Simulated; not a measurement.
Consider Ta.

```
CELL_PARAMETERS angstrom
4.97045 0.00000 0.00000
-2.48523 4.30454 0.00000
0.00000 0.00000 8.36837
ATOMIC_POSITIONS crystal
Ta 0.00000 0.32317 0.00000
Ta 0.32317 0.00000 0.00000
Ta 0.67683 0.67683 0.00000
Ta 0.00000 0.67683 0.50000
Ta 0.67683 0.00000 0.50000
Ta 0.32317 0.32317 0.50000
Ta 0.66667 0.33333 0.75000
Ta 0.33333 0.66667 0.25000
```

Space group P6₃22; a cell that goes back to a database of computed crystals (as listed there, or changed since), not necessarily the ambient phase.

All numbers below come from DFT PBEsol, scalar-relativistic, plane waves, PAW.

Q: What can the converged valence pseudo-density and electron localisation function tell about the bonding?

A: Ta–Ta (2.68 Å): ρ at the midpoint is about 0.43 e/Å³; the ELF is about 0.35 at the midpoint.

Q: Does the calculation make it a metal, or give it a gap?

A: It is gapless in this calculation (a metal or semimetal).

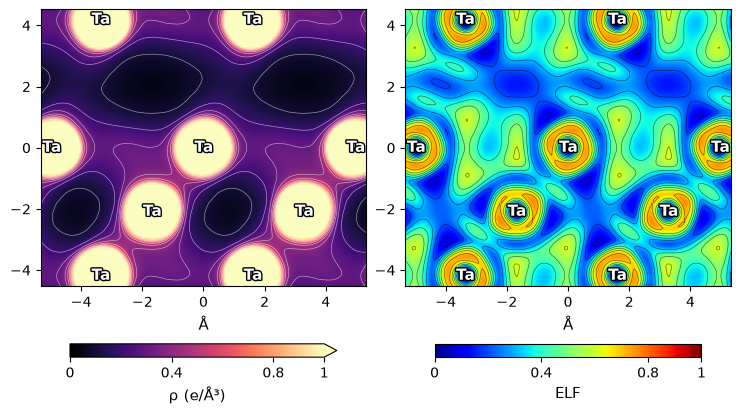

Computed valence pseudo-density and electron localisation function on the (100) plane of the conventional cell, in this order. 

Core electrons are frozen (PAW), and the valence fields are smoothed inside the atomic spheres.

Time and hardware: a run of the PBEsol single point behind this (8 atoms in its input) took 21 s (wall time) on 2 threads of Intel Xeon 6975P-C (Granite Rapids), with a peak memory of 0.87 GiB. The host was shared, so the time is rough. The program was a development build.
